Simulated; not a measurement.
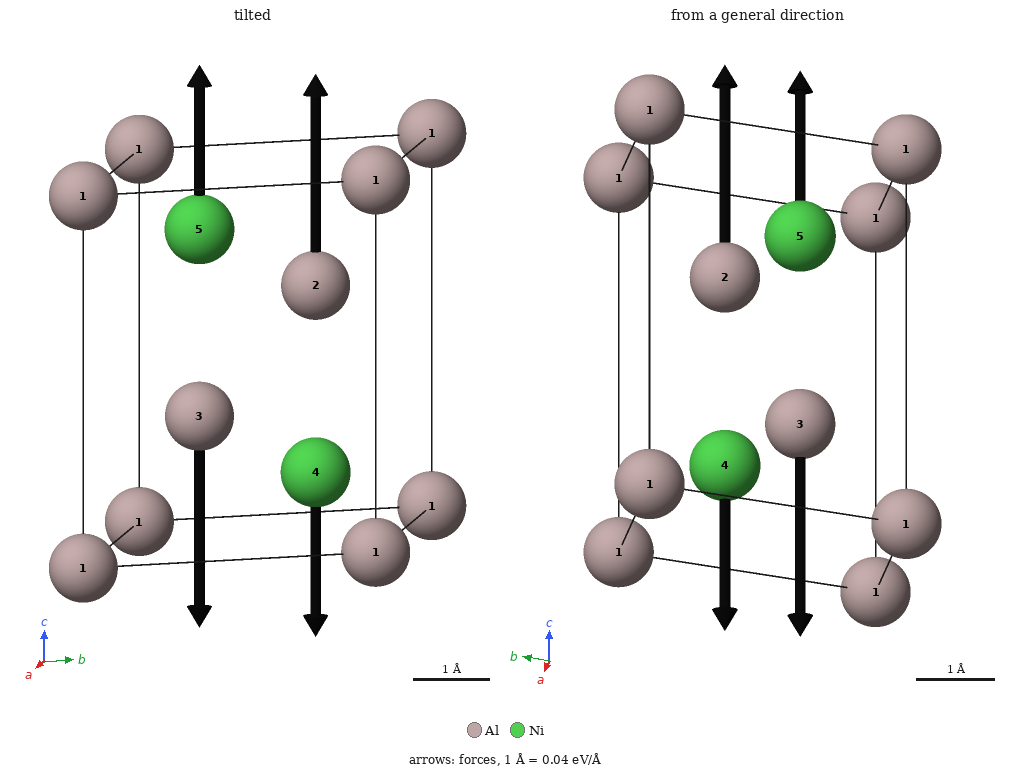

Spheres-only drawing of the structure, looking slightly off an axis and from a general direction. The simulation cell is outlined; an atom on or near a face, edge or corner is repeated at each equivalent position. The arrows are the computed forces on the atoms.

System: Al3Ni2. Run with DFT PBEsol, scalar-relativistic, plane waves, PAW and these settings: a 420 eV plane-wave basis, k-points on a 12×12×10 grid, Gaussian smearing of 0.15 eV, no spin polarisation (a spin-restricted run, not always the ground state).

### Would an optimiser stop at this geometry?

No. The atoms still feel forces of up to about 0.096 eV/Å, above a usual threshold of 0.01 to 0.03 eV/Å.

### Which atom is furthest from force balance?

Al2 and Al3, about 0.096 eV/Å.

The initial geometry was a structure listed in the Materials Project. The cell was then strained or its atoms displaced on purpose. It was the input of a calculation with the program.

The PBEsol single point behind this (5 atoms in its input) took 8.1 s (wall time) on 2 threads of Intel Xeon Platinum 8375C (Ice Lake), with a peak memory of 0.57 GiB. The host was shared with other jobs. The program was a development build.
